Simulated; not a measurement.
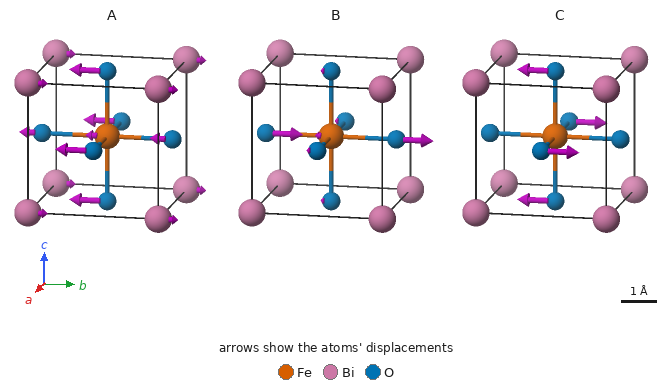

Modes of solid FeBiO$_{3}$, space group Pm-3m (No. 221), at the zone centre (one member of each degenerate set). The purple arrows are the displacements of the atoms (eigenvector over the root of the mass), of arbitrary overall length and sign. The picture is a ball-and-stick view of the conventional cell, seen slightly off an axis. Lengths and directions refer to the drawn axes. Only the shorter bonds are drawn.

Computed with DFT PBE, scalar-relativistic, plane waves, PAW.

The frequencies depend somewhat on the k-mesh and the smearing.

**Give the symmetry species and the selection rules of each.**

A is T₁u, infrared-active by symmetry (155i cm⁻¹). B is T₁u, infrared-active by symmetry (574 cm⁻¹). C is T₂u, silent by symmetry (neither infrared- nor Raman-active) (185 cm⁻¹). The crystal has a centre of inversion, so no mode is both. In a metal the free carriers screen the infrared response.

The PBE phonon run behind this took 4.6 min of wall time on 2 threads of Intel Xeon Platinum 8488C (Sapphire Rapids), with a peak memory of 4.4 GiB. The host was shared, and the program was a development build.
